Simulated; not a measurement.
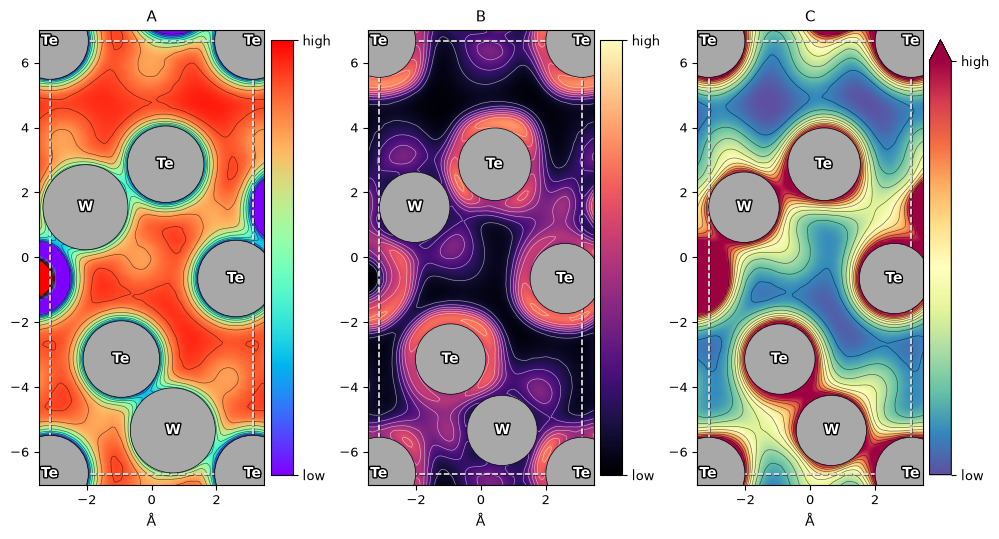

Te2W: 3 fields on the (100) plane of the conventional cell, with unlabelled colour scales. Grey discs cover the atomic cores.

Space group Pmn2₁.

Computed with an electronic-structure code, DFT PBE+D3(BJ), scalar-relativistic, plane waves, PAW.

Match the panels to the quantities (electron localisation function, electrostatic potential energy of an electron and valence pseudo-density).

Panel A: electrostatic potential energy of an electron (low next to the atoms, rising into the space between them). Panel B: electron localisation function. Panel C: valence pseudo-density. From the grid: Te–W (2.71 Å): ρ at the midpoint is about 0.45 e/Å³; the ELF is about 0.45 at the midpoint. Te–W (2.80 Å): ρ at the midpoint is about 0.43 e/Å³; the ELF peaks at about 0.70 between the atoms.

The PBE+D3(BJ) cell relaxation behind this (12 atoms in its input) took 3.9 min on 8 threads of Arm Neoverse V2, with a peak memory of 2.5 GiB. The host was shared, and the program was a development build.
